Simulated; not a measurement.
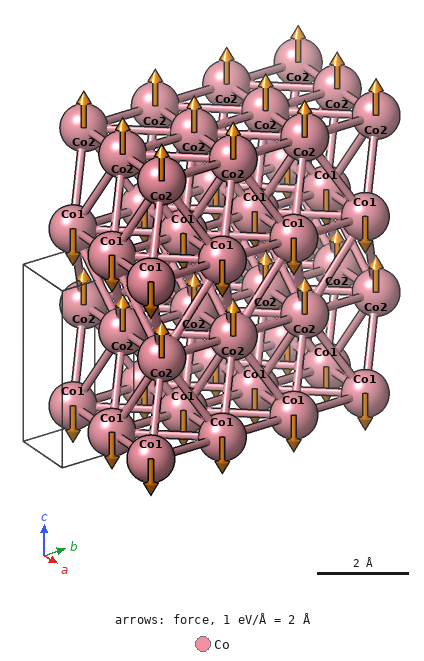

Starting geometry of solid Co (set up in P-3m1) (coarse preliminary run) with the computed forces as orange arrows. The picture is a ball-and-stick view of the cell of the calculation, repeated 3 × 4 × 2 with one cell outlined, seen slightly off an axis.

The calculation used DFT PBEsol, scalar-relativistic, plane waves, PAW. Settings: plane-wave cutoff 420 eV; k-point mesh 12 × 12 × 6; occupations gaussian; smearing width 0.1 eV; collinear spin; cell and atoms relaxed; force threshold 0.05 eV/Å; at most 80 steps.

Is this structure relaxed? If not, where do the atoms go?

Answer. It isn't relaxed: the largest force vector, on Co atoms, is 0.43 eV/Å. The atoms end up moving mostly along the starting forces (cosine between the two patterns 1.00). The energy falls by 51.9 meV per cell of the calculation in 3 accepted moves (4 points after the start). Largest force component: 0.43 eV/Å at the start, 0.0011 eV/Å at the end. The pressure goes from −8.81 to −0.17 GPa. At 1 point the geometry stayed and the basis and grid were re-selected for the new cell (energy shift of 1.0 meV per cell of the calculation at most each time). The largest moves relative to the cell, 0.039 Å, are those of Co1 and Co2. Co1 goes along −c. Cell: a = b 2.487 → 2.457 Å (−1.2 %), c 4.063 → 3.963 Å (−2.5 %). Volume −4.8 %. Among the contacts that change: Co1–Co2 2.554 → 2.437 Å, Co1–Co1 2.487 → 2.457 Å, Co1–Co2 (another image) 2.423 → 2.437 Å. The space group (tolerance 0.01 Å) goes from P-3m1 (No. 164) to P6_3/mmc (No. 194).

Timing: a run of the PBEsol cell relaxation behind this (2 atoms in its input) took 2.2 min of wall time on one thread of Intel Xeon at 2.5 GHz (Skylake/Cascade Lake), with a peak memory of 0.4 GiB. The command was `dft run input.yaml --threads 1 --pin off --max-ram 2560MiB --backend cpu --events-out ev --progress --plain --runs-dir out`. The host was shared, and the program was a development build.
